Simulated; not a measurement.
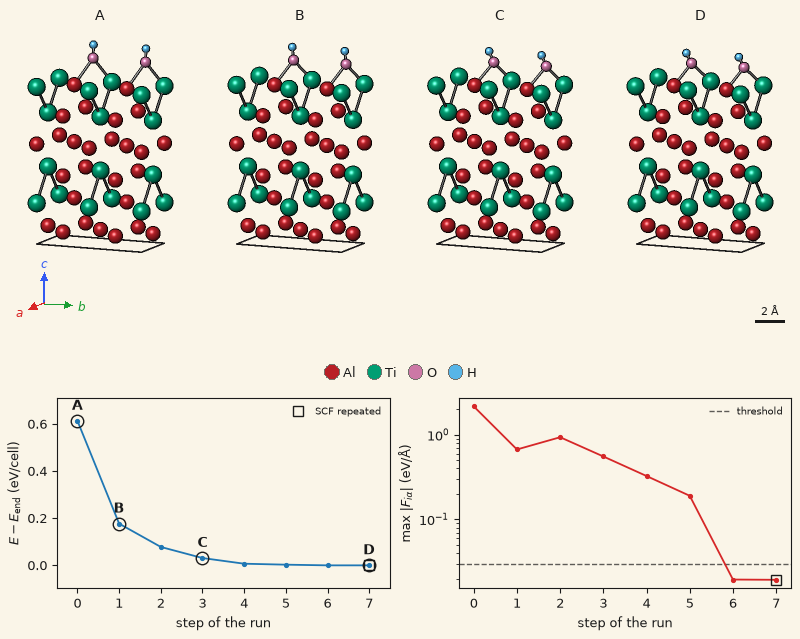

Frames of a constrained relaxation of a slab of composition Ti₄Al₈HO (cut from the Cmmm phase), marked on the history of the run. A ball-and-stick model of the 1 × 2 repeat of the cell, outlined in the plane, without the vacuum, seen slightly off an axis.

Case: OH put at a bridge Ti-Al site. The slab is the (0 1 0) face of TiAl2 with OH on it. 6 atoms are held fixed.

Theory: DFT PBE, scalar-relativistic, plane waves, PAW. Settings: plane-wave cutoff 420 eV; k-point mesh 7 × 7 × 1; occupations gaussian; smearing width 0.1 eV; no spin polarisation; dipole correction; atoms relaxed in a fixed cell; force threshold 0.03 eV/Å; at most 70 steps.

**Describe the path.**

After 6 accepted moves (7 points after the start) the energy has fallen by 0.613 eV per cell of the calculation. The largest force component goes from 2.2 to 0.019 eV/Å. 1 step only repeated the SCF at the same geometry. The largest move is that of the H atom, 0.78 Å at 39° to the normal (−c side). By element the largest moves are H 0.78 Å, O 0.41 Å, Ti 0.10 Å, Al 0.10 Å. The lattice vectors keep their values. Near-neighbour distances that change, for instance: Al–O 2.282 → 1.985 Å, O–Ti 2.267 → 2.050 Å, Al–Ti 2.778 → 2.871 Å, Ti–Ti 2.901 → 2.991 Å. Bond angles that change, for instance: Al–O–H 145.3° → 112.1°, Ti–O–H 127.6° → 116.4°, Al–O–Ti 76.2° → 86.4°. Cost: 120 s on 4 threads of Intel(R) Xeon(R) Platinum 8375C CPU @ 2.90GHz (Ice Lake), on a shared host, peak memory 1.2 GiB. From step 0 to 1: the H atom moves most (0.19 Å), energy −0.436 eV per cell of the calculation. From step 1 to 3: the H atom moves most (0.38 Å), energy −0.146 eV per cell of the calculation. From step 3 to 7: the H atom moves most (0.22 Å), energy −31.0 meV per cell of the calculation.

Limits of the set-up: the cell has an odd number of electrons but was run without spin polarisation; the periodic images lie only 3.9 Å apart, so the values are limited by the cell's size.
